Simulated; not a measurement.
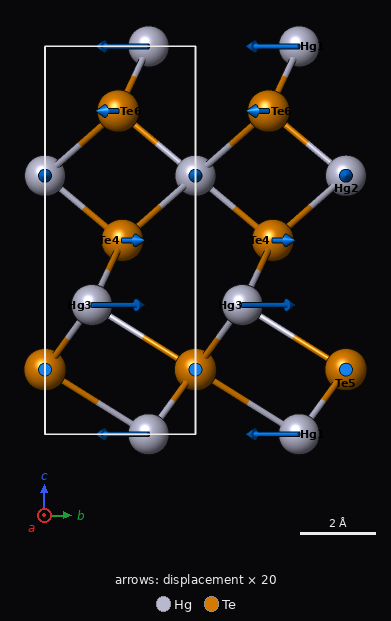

This is a relaxation of solid HgTe (set up in P3_221). The starting structure is drawn; blue arrows show the displacements, magnified 20 times.

Style: ball-and-stick. Shown: the cell of the calculation, repeated 1 × 2 × 1 with one cell outlined, along the a axis.

Level of theory: DFT, PBE, plane-wave PAW, default files, scalar-relativistic. (plane-wave cutoff 420 eV; k-point mesh 8 × 8 × 4; occupations fermi dirac; smearing width 0.01 eV; no spin polarisation; atoms relaxed in a fixed cell; force threshold 0.02 eV/Å; at most 60 steps)

### What happened in the run?

After 3 geometry steps the energy has fallen by 2.1 meV per atom. The largest force component goes from 0.14 to 0.0023 eV/Å. The largest moves, 0.084 Å, are those of Hg1, Hg2 and Hg3. Hg3 goes along +b. By element the largest moves are Hg 0.084 Å, Te 0.036 Å. The cell doesn't change. Near-neighbour distances that change, for instance: Hg1–Te5 3.343 → 3.284 Å, Hg1–Te5 (another image) 2.716 → 2.747 Å. Bond angles that change, for instance: Te5–Hg1–Te6 169.2° → 166.6°. The space group stays P3_221 (No. 154). Cost: 110 s on 1 thread of Arm Neoverse V2 (shared host), peak memory 0.68 GiB.
